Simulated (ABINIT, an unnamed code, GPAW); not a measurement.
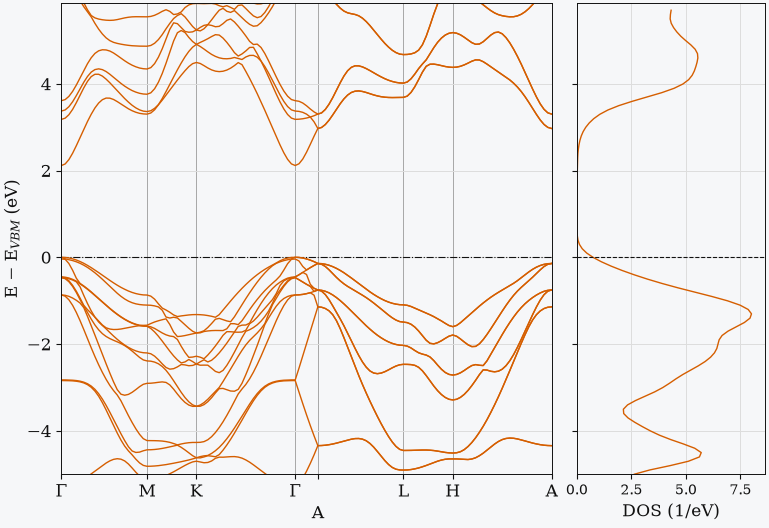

Band structure and density of states. Energies are counted from the top of the valence band. The path runs straight from each named point to the next. The DOS curve is built from the levels of the k mesh with Gaussians 0.55 eV wide, which also blur the band edges; ripples of that width can come from the mesh.

**Which of these calculations gave it?**
A. zincblende AlAs, space group F-43m, 2 atoms in the primitive cell (cubic a = 5.661 Å); BP86+SOC
B. ZnS, space group P6_3mc, 8 atoms in the cell (a = 3.823 Å, c = 12.520 Å (hexagonal axes)); PBE
C. InSe, space group C2/m, 4 atoms in the primitive cell, strain z fixed volume of 0.04 (a = 6.06 Å, b = 6.06 Å, c = 5.24 Å, α = 107.70°, β = 107.70°, γ = 38.85°); PBEsol

B. The bands leave a gap. The gap along this path is 2.12 eV and direct: both edges lie at Γ. Two bands meet at the valence-band top at Γ: it is doubly degenerate (spin aside). The next level lies only 0.04 eV lower. The top valence band spans 1.6 eV and the lowest conduction band 2.4 eV. A hexagonal (primitive) lattice: the path Γ–M–K–Γ–A–L–H–A runs through the special points of its Brillouin zone.

Level of theory: PBE, JTH PAW PBE v2.0, no spin polarisation, no spin-orbit coupling, 8×8×3 k mesh, 599 eV cutoff, Fermi-Dirac smearing of 0.05 eV; code ABINIT 10.8.3 (patched build).

LDA, GGA and most meta-GGA functionals understate gaps.

Wall times: PBEsol band structure in the unnamed code (4 atoms), 51 s on 2 threads of Arm Neoverse V2. The hosts were shared, and one program was a development build of the unnamed code.
